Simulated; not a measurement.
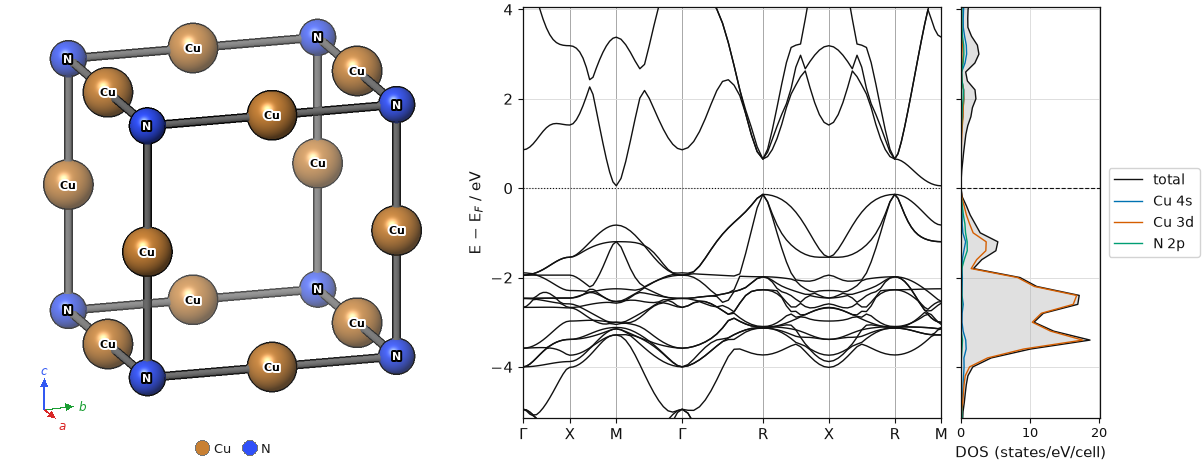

Band structure and density of states, beside the structure. Energies are counted from the Fermi level. The path runs straight from each named point to the next. The partial curves are projected on Löwdin-orthogonalised atomic shells; they sum to less than the total at higher energies, where shells without a projector contribute.

The input:

```
crystal:
  lattice:
    - [3.814, 0.0, 0.0]
    - [0.0, 3.814, 0.0]
    - [0.0, 0.0, 3.814]
  atoms:
    - { symbol: Cu, position: [0.5, 0.0, 0.0] }
    - { symbol: Cu, position: [0.0, 0.5, 0.0] }
    - { symbol: Cu, position: [0.0, 0.0, 0.5] }
    - { symbol: "N", position: [0.0, 0.0, 0.0] }
kpoints:
  mp_grid: { grid: [10, 10, 10] }
  band_path:
    path:
      - [0.0, 0.0, 0.0]
      - [0.0, 0.5, 0.0]
      - [0.5, 0.5, 0.0]
      - [0.0, 0.0, 0.0]
      - [0.5, 0.5, 0.5]
      - [0.0, 0.5, 0.0]
      - [0.5, 0.5, 0.5]
      - [0.5, 0.5, 0.0]
    npoints: 14
scf:
  occupations: { method: fermi_dirac, width: 0.08 }
hamiltonian:
  xc: pbe
  pseudopotentials: { kind: paw }
output:
  forces: true
  stress: true
  eigenvalues: true
  efg: { contact_densities: true }
  populations: true
  bader: true
  dos: { projected: true, de: 0.2, e_range: [-14, 8] }
  write_density: true
  write_potential: true
  elf: true
  volumetric_format: npy
```

Command:
```bash
dft run input.yaml --threads 1 --pin off --max-ram 3072MiB --backend cpu --events-out ev --progress --plain --runs-dir out
```

> Metal, semiconductor or insulator, and what is the gap?

A semiconductor. The gap along this path is 0.19 eV and indirect, from the valence-band top at R to the conduction-band bottom at M; the smallest direct gap is 0.72 eV, between R and M. It is not wide against the smearing used.

> Where is the centre of the Cu 3d band?

Over the range shown, the centre of the Cu 3d weight lies 2.6 eV below the Fermi level, and the shell is essentially full.

> How many bands meet at the valence-band top?

Three bands meet at the valence-band top at R: it is triply degenerate (spin aside).

> What are the direct gaps at X, M and R?

The direct gaps are 2.96 eV at X, 0.88 eV at M and 0.79 eV at R.

Run time: the run behind this (4 atoms in its input) took 32 s of wall time on one thread (processor not recorded). The program was a development build.
